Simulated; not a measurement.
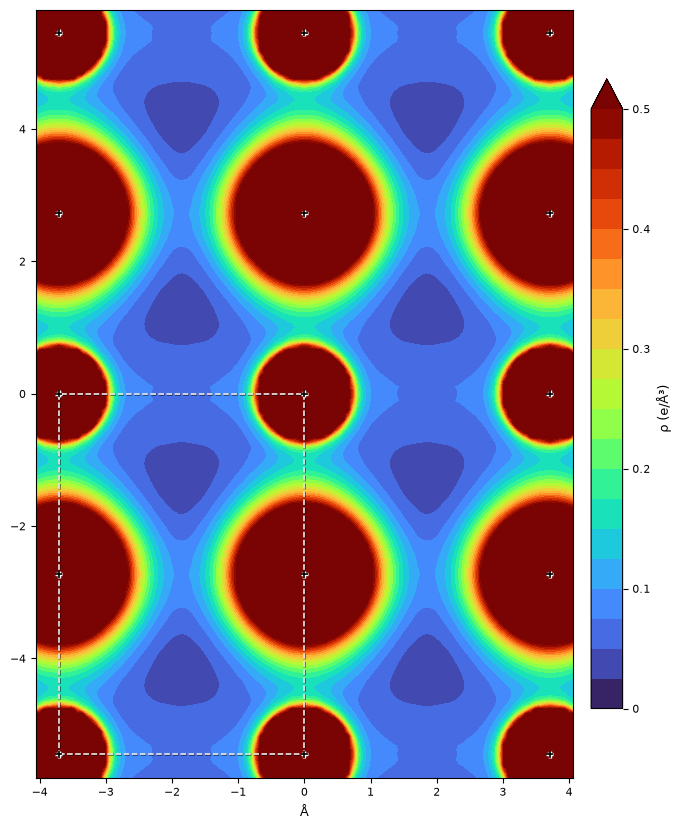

The valence charge density (pseudo) on a plane through atoms (crosses mark nuclei in the plane).

Computed with DFT PBE, scalar-relativistic, plane waves, PAW.

Candidates:
A. ZnS (slab), a = 3.89 Å, b = 3.89 Å, c = 24.74 Å, α = 90.00°, β = 90.00°, γ = 120.00°. 
B. YN, a = 3.72 Å, b = 3.72 Å, c = 4.49 Å, α = 90.00°, β = 90.00°, γ = 90.00°. Space group I4/mmm; changed on purpose from its base cell (strain +0.080 along x and y, -0.080 along z, atoms carried along).
C. MgSe, a = 3.71 Å, b = 4.00 Å, c = 5.45 Å, α = 90.00°, β = 90.00°, γ = 90.00°. Space group Immm; changed on purpose from its base cell (strain +0.0750 x Voigt [0, 0, 0, 0, 0, 1], atoms carried along); computed pressure about 2 GPa in this cell.

Which candidate gave the map?

Candidate C: MgSe on the (010) plane of the conventional cell, which holds Mg and Se. Mg–Se (2.73 Å): ρ is about 0.26 e/Å³ halfway.

Wall times with 2 atoms in the input: PBE cell relaxation, 4.8 s on 4 threads of AMD EPYC 9R45 (Zen 5); PBE single point (2 runs), 4.8 to 5.8 s each on one thread of Arm Neoverse V1. The times give a sense of scale, and aren't a controlled comparison. The hosts were shared, and the program was a development build.
